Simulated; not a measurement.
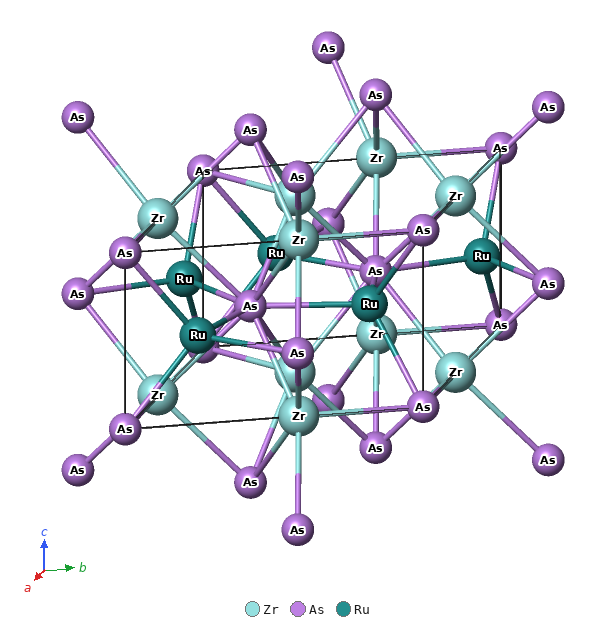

We look at a ball-and-stick model of the crystal slightly off an axis. Thin lines show the conventional unit cell, with boundary atoms drawn in all their periodic places. Some atoms of the next cells are drawn as well.

ZrAsRu, space group P-62m (No. 189), a = 6.624 Å, b = 6.624 Å, c = 3.934 Å, α = 90.00°, β = 90.00°, γ = 120.00°. The structure was taken from a structure listed in the Materials Project. Earlier steps of the study may have refined or changed the cell and positions. An electronic-structure calculation with the program was run on it.

This one geometry was computed with an electronic-structure code (DFT, plane waves, PAW) at four levels of theory: r2SCAN, PBEsol, PBE with spin-orbit coupling and PBE.

Question: Which level gives the highest pressure at this volume, and what does that say about its equilibrium volume?

Answer: Highest: PBE with spin-orbit coupling (0.0 GPa) and PBE (0.0 GPa), which points to the largest equilibrium volume. Lowest, with the smallest volume: PBEsol (-6.4 GPa). Levels within 0.5 GPa of each other can't be told apart.

Question: How does the band gap change with the level of theory?

Answer: All levels give a metal.

Question: Collect the results in a table.

Answer:
| level | cutoff (eV) | k-mesh of the run's cell | gap (eV) | pressure (GPa) |
| --- | --- | --- | --- | --- |
| r2SCAN | 500 | 6×6×10 | metal | -2.4 |
| PBEsol | 420 | 6×6×10 | metal | -6.4 |
| PBE with spin-orbit coupling | 420 | 6×6×10 | metal | 0.0 |
| PBE | 420 | 6×6×10 | metal | 0.0 |

Gaps are taken on the k-mesh, the band path or extra points of each run.

Wall-clock times with 9 atoms in the input: PBEsol single point, 2.8 min; PBE single point, 2.8 min; r2SCAN single point, 4.2 min; PBE single point with spin-orbit coupling, 8.9 min. They ran on 2 threads of Arm Neoverse V2. Launch command: `dft run input.yaml --threads 2 --pin off --max-ram 5120MiB --backend cpu --events-out ev --progress --plain --runs-dir out`. The times give a sense of scale, and aren't a controlled comparison. The hosts were shared with other jobs. The program was a development build.
